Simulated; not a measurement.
The calculation's input:

```
crystal:
  lattice:
    - [5.4384036343, 0.0, 0.0]
    - [0.0, 5.4384036343, 0.0]
    - [0.0, 0.0, 3.205497416]
  atoms:
    - { symbol: Zn, position: [0.1822819297, 0.1822819297, 0.5] }
    - { symbol: Zn, position: [0.8177180703, 0.8177180703, 0.5] }
    - { symbol: Zn, position: [0.6822819297, 0.3177180703, -0.070628664] }
    - { symbol: Zn, position: [0.3177180703, 0.6822819297, 0.070628664] }
    - { symbol: O, position: [0.8178374721, 0.1821625279, 0.4383183661] }
    - { symbol: O, position: [0.1821625279, 0.8178374721, 0.5616816339] }
    - { symbol: O, position: [0.6821625279, 0.6821625279, 0.0] }
    - { symbol: O, position: [0.3178374721, 0.3178374721, 0.0] }
basis:
  ecutwfc: 520.0
kpoints:
  mp_grid: { grid: [6, 6, 8] }
hamiltonian:
  xc: lda
  pseudopotentials: { kind: paw, paw: { folder: soft_1 } }
scf:
  occupations: { method: gaussian, width: 0.05 }
output:
  forces: true
  stress: true
  eigenvalues: true
  write_density: true
  write_potential: true
  elf: true
  volumetric_format: npy
```

Command:

```sh
dft run input.yaml --threads 4 --pin off --max-ram 8192MiB --backend cpu --events-out ev --progress --plain --runs-dir out
```

Below, planes, directions and counts refer to the conventional cell (a = 7.69 Å, b = 7.69 Å, c = 3.21 Å, α = 90.00°, β = 90.00°, γ = 90.00°).

Space group C2/m; a point of a scan over the structure, not its minimum; a cell that goes back to a database of computed crystals (as listed there, or changed since), not necessarily the ambient phase; not relaxed (largest force 0.4 eV/Å); PAW files of the earlier set (soft_1).

Method: DFT LDA, scalar-relativistic, plane waves, PAW.

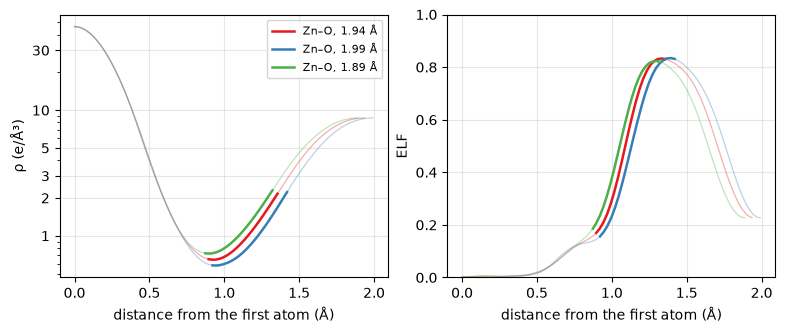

ZnO. Valence charge density (pseudo) and electron localisation function along straight lines between neighbouring atoms. Thin, pale parts lie inside the atomic spheres.

Core electrons are frozen (PAW), and the valence fields are smoothed inside the atomic spheres.

**Compare the contacts.**

Zn–O (1.94 Å): ρ is about 0.66 e/Å³ halfway; the ELF peaks at about 0.85 in the valence shell of O, 0.6 Å from its nucleus, and is about 0.25 at the midpoint; no localised pair shows between them.
Zn–O (1.99 Å): ρ at the midpoint is about 0.59 e/Å³; the ELF peaks at about 0.85 in the valence shell of O, 0.6 Å from its nucleus, and is about 0.25 at the midpoint; no localised pair shows between them.
Zn–O (1.89 Å): ρ at the midpoint is about 0.74 e/Å³; the ELF peaks at about 0.80 in the valence shell of O, 0.6 Å from its nucleus, and is about 0.25 at the midpoint; no localised pair shows between them.

Cost: the LDA single point behind this (8 atoms in its input) took 16 s on 4 threads of Arm Neoverse V1, with a peak memory of 0.67 GiB. The host was shared with other jobs. The program was a development build.
